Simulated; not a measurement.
Take the following structure.

```cif
data_structure
_symmetry_space_group_name_H-M 'P 1'
_symmetry_Int_Tables_number 1
_cell_length_a 5.5759
_cell_length_b 5.5759
_cell_length_c 5.5759
_cell_angle_alpha 90.619
_cell_angle_beta 90.619
_cell_angle_gamma 89.381
_cell_volume 173.33
loop_
_atom_site_label
_atom_site_type_symbol
_atom_site_fract_x
_atom_site_fract_y
_atom_site_fract_z
_atom_site_occupancy
Si1 Si 0.00000 0.00000 0.00000 1
Fe1 Fe 0.75034 0.25034 0.24966 1
Fe2 Fe 0.50000 0.00000 0.00000 1
Si2 Si 0.50000 0.50000 0.00000 1
Si3 Si 0.50000 0.00000 0.50000 1
Fe3 Fe 0.25034 0.75034 0.24966 1
Fe4 Fe 0.00000 0.50000 0.00000 1
Fe5 Fe 0.25034 0.25034 0.74966 1
Fe6 Fe 0.00000 0.00000 0.50000 1
Si4 Si 0.00000 0.50000 0.50000 1
Fe7 Fe 0.75034 0.75034 0.74966 1
Fe8 Fe 0.24966 0.24966 0.25034 1
Fe9 Fe 0.50000 0.50000 0.50000 1
Fe10 Fe 0.74966 0.74966 0.25034 1
Fe11 Fe 0.74966 0.24966 0.75034 1
Fe12 Fe 0.24966 0.74966 0.75034 1
```

> Say what kind of structure these coordinates give.

Its composition is Fe3Si. Strictly the space group is R-3m (No. 166, within 0.01 Å). It is a distorted form of a face-centred cubic structure, space group Fm-3m (No. 225) within 0.25 Å: D0₃ (BiF₃ or Fe₃Al type). Atoms per cell: 16 (12 Fe, 4 Si).

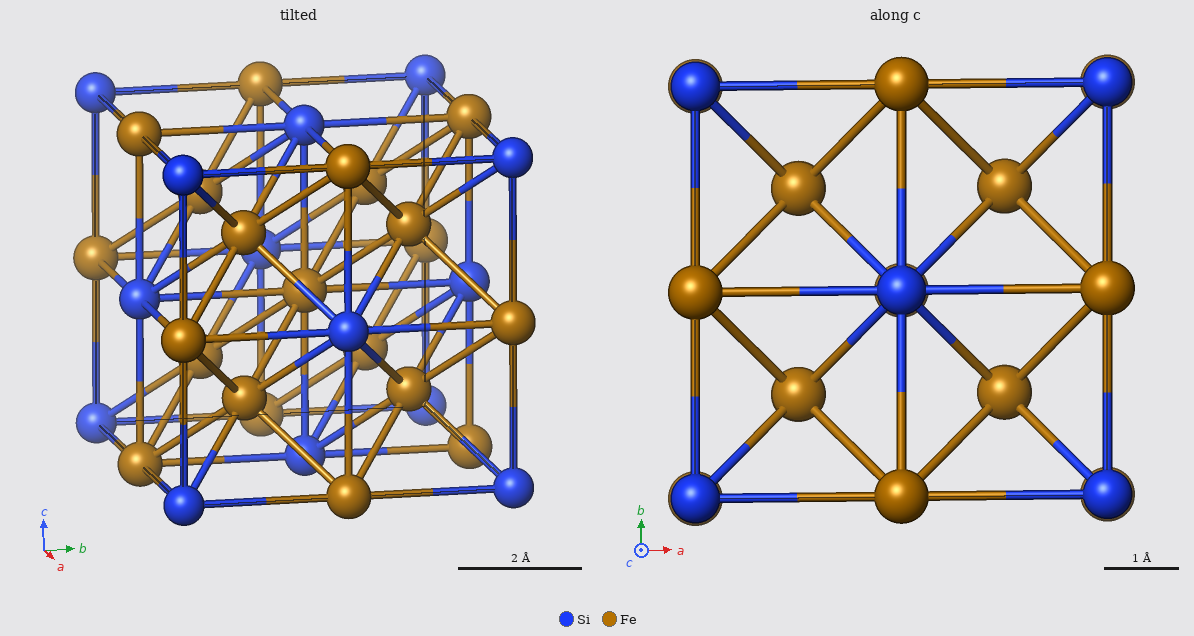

The figure gives a ball-and-stick picture of the atoms, viewed slightly off an axis and along the c axis. The drawn cell (a repeat of the simulation cell) is outlined; an atom on or near a face, edge or corner is repeated at each equivalent position. Colours: iron orange, silicon blue.

The cell started as a structure listed in the Materials Project. It was relaxed with DFT PBE, scalar-relativistic, plane waves, PAW under a constraint or pressure on the cell, so some stress remains.

Timing: the PBE cell relaxation behind this (4 atoms in its input) took 6.4 min of wall time on one thread of Arm Neoverse V2, with a peak memory of 1.1 GiB. Launch command: `dft run input.yaml --threads 1 --pin off --max-ram 2560MiB --backend cpu --events-out ev --progress --plain --runs-dir out`. The host was shared, so the time is rough. The program was a development build.
